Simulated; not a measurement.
System: AlGaN₂, space group P3m1 (No. 156).

Starting cell:
```cif
data_structure
_symmetry_space_group_name_H-M 'P 1'
_symmetry_Int_Tables_number 1
_cell_length_a 3.0441
_cell_length_b 3.0441
_cell_length_c 4.9240
_cell_angle_alpha 90.000
_cell_angle_beta 90.000
_cell_angle_gamma 120.000
_cell_volume 39.51
loop_
_atom_site_label
_atom_site_type_symbol
_atom_site_fract_x
_atom_site_fract_y
_atom_site_fract_z
_atom_site_occupancy
Al1 Al 0.00000 0.00000 0.99996 1
Ga1 Ga 0.66667 0.33333 0.49699 1
N1 N 0.66667 0.33333 0.11240 1
N2 N 0.00000 0.00000 0.62704 1
```

How it was computed, with an electronic-structure code: optical phonons of an insulator on the approach to the zone centre along x, y and z with the field of polar modes, imaginary frequencies are negative; plane waves with PAW datasets. Level: LDA, no spin polarisation.

```csv
setting,value
wave cutoff,420 eV
k mesh,12×12×6
occupations,fixed
pressure,18 GPa
```

Predict the polar optical modes, transverse and longitudinal, for each direction of approach to the zone centre.

Along x the polar lines lie at 459.0, 645.8, 666.1, 681.6, 731.8, 786.6, 900.7 cm⁻¹; along y the polar lines lie at 459.0, 645.8, 666.1, 681.6, 731.8, 786.6, 900.7 cm⁻¹; along z the polar lines lie at 645.8, 731.8, 775.7, 898.9 cm⁻¹ (lines above 2 % of the strongest).

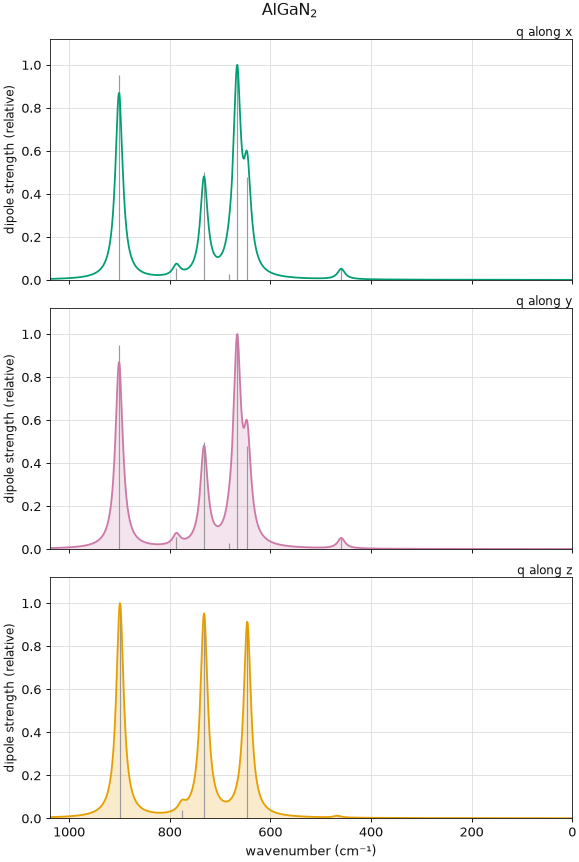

Lines are broadened by Lorentzians of 18 cm⁻¹ full width; each panel is scaled to its strongest line.

Time and hardware: the LDA phonon run behind this took 2.6 min on one thread of Intel Xeon 6975P-C (Granite Rapids), with a peak memory of 1.4 GiB. Command: `dft run input.yaml --threads 1 --pin off --max-ram 3072MiB --backend cpu --events-out ev --progress --plain --runs-dir out`. The host was shared with other jobs. The program was a development build.
